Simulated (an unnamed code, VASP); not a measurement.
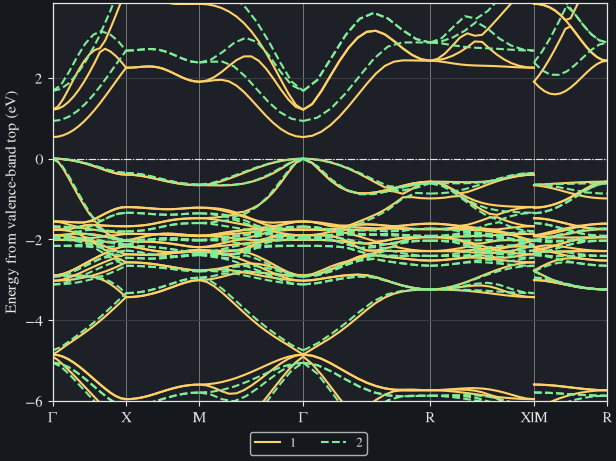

Band structures of Cu₂O, space group Pn-3m, 6 atoms in the cell (cubic a = 4.260 Å), by two methods on the same cell. Each is counted from its own valence-band top.

> Which curve is which? The methods: LAK (VASP), PBE (unnamed code).

1 is PBE (unnamed code); 2 is LAK (VASP). PBE (unnamed code) gives a gap of 0.53 eV along the path and LAK (VASP) gives a gap of 0.93 eV along the path.

Settings. PBE (unnamed code): unnamed-code PAW, no spin polarisation, no spin-orbit coupling, 6×6×6 k mesh, 420 eV cutoff, Fermi-Dirac smearing of 0.05 eV (unnamed code). LAK (VASP): VASP PAW PBE potentials, release 64 (Cu, O), no spin polarisation, no spin-orbit coupling, 6×6×6 k mesh, 520 eV cutoff, Fermi-Dirac smearing of 0.05 eV (VASP 6.6.1).

Bands are joined in order of energy. The two runs differ in program as well. The cell is at 3 GPa in PBE (unnamed code) and 7 GPa in LAK (VASP). LDA, GGA and most meta-GGA functionals understate gaps. LAK (VASP): the PAW data sets were made with another functional.

Cost:

- unnamed code: 11 s of wall time on 1 thread of an Intel Xeon at 2.3 GHz, started by `dft run input.yaml --threads 1 --pin off --max-ram 3584MiB --backend cpu --events-out ev --progress --plain --runs-dir out`.

Timed once on a shared host, so it is rough. A run may also have computed things that aren't shown. The unnamed code was a development build.
